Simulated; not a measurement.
Read the following structure.

```
CELL_PARAMETERS angstrom
4.12361 0.00000 0.00000
0.00000 4.12361 0.00000
0.00000 0.00000 2.63174
ATOMIC_POSITIONS crystal
Si 0.00000 0.00000 0.00000
Si 0.50000 0.50000 0.50000
O 0.30670 0.30670 0.00000
O 0.19330 0.80670 0.50000
O 0.69330 0.69330 0.00000
O 0.80670 0.19330 0.50000
```

> What does this file describe?

This is SiO2. Space group: P4_2/mnm (No. 136). Lattice: primitive tetragonal. The prototype is rutile. With Z = 2, the cell contains 2 Si, 4 O. The polyhedra are SiO6 octahedra; they share corners and edges. Each Si is bonded to six O in a distorted octahedral arrangement at 1.73 to 1.79 Å. Every O atom has three Si at 1.73 to 1.79 Å as neighbours. The bonds build a three-dimensional framework.

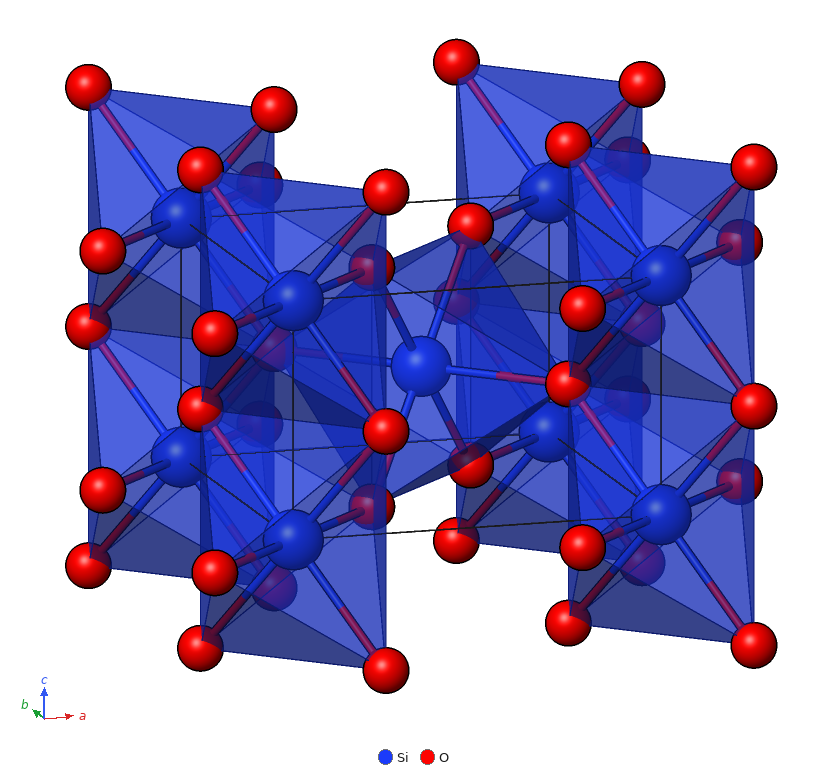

Polyhedral drawing of the structure, looking slightly off an axis. The conventional unit cell is drawn as a box. Some neighbours outside the box are added. Colours: silicon blue, oxygen red.

The model was built from a structure as deposited in the Crystallography Open Database. The cell was then strained or its atoms displaced on purpose. An electronic-structure calculation with the program was run on it.

At this level of theory the cell isn't at rest (compressed, at 19 GPa), so its distances can differ from those at equilibrium, the more so the softer the solid.

Time and hardware: the run behind this (6 atoms in its input) took 10 s of wall time on 2 threads of Intel Xeon Platinum 8488C (Sapphire Rapids), with a peak memory of 0.8 GiB. Launch command: `dft run input.yaml --threads 2 --pin off --max-ram 8192MiB --backend cpu --events-out ev --progress --plain --runs-dir out`. The host was shared, so the time is rough. The program was a development build.
